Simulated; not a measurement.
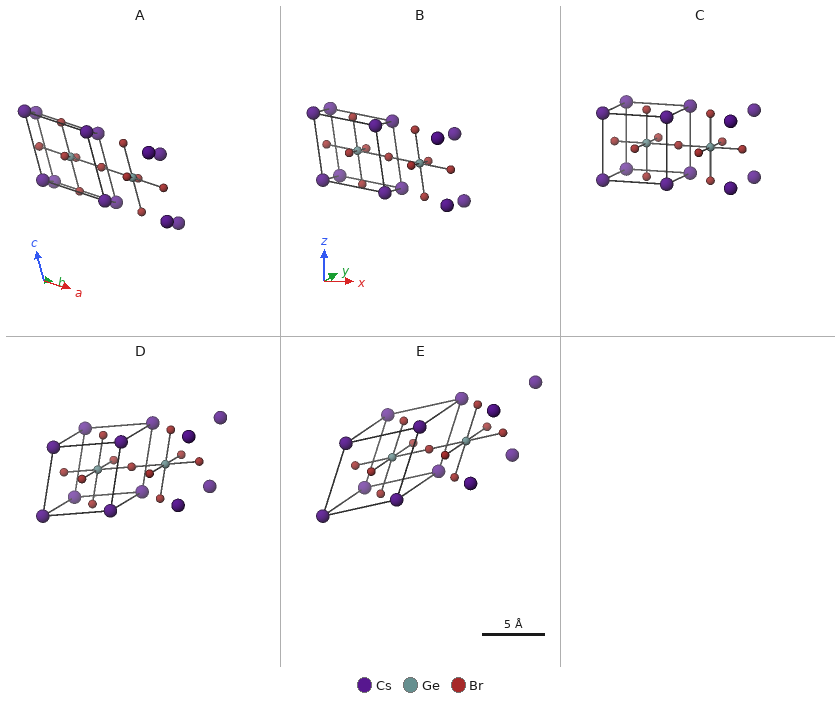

A scan of solid CsGeBr₃ (Pm-3m) along one coordinate. x, y and z are the Cartesian axes of the input. The picture is a ball-and-stick view of the cell of the calculation, repeated 2 × 1 × 1 with one cell outlined, seen slightly off an axis.

Theory: DFT LDA, scalar-relativistic, plane waves, PAW. Set-up: plane-wave cutoff 420 eV; k-point mesh 8 × 8 × 8; occupations gaussian; smearing width 0.05 eV; no spin polarisation. Energies (free energies at the smearing named) are counted from the cell as listed in its source, which wasn't relaxed.

### What is being scanned?

The ratio of the cell's length along [111] to its lengths across, counted as 1 for the reference, is changed at fixed volume (a trigonal path), with the atoms kept at their fractional coordinates. In the frames the relative ratio is 0.50 (A), 0.71 (B), 1.00 (C), 1.41 (D), 2.00 (E). Their energies are 592 meV/atom, 148 meV/atom, 0 meV/atom, 182 meV/atom, 912 meV/atom.

Cost: 5 of the runs behind this (LDA single point; inputs of 5 atoms) took 7 to 16 s of wall time each (median 12 s), on one thread (processor not recorded). The program was a development build.
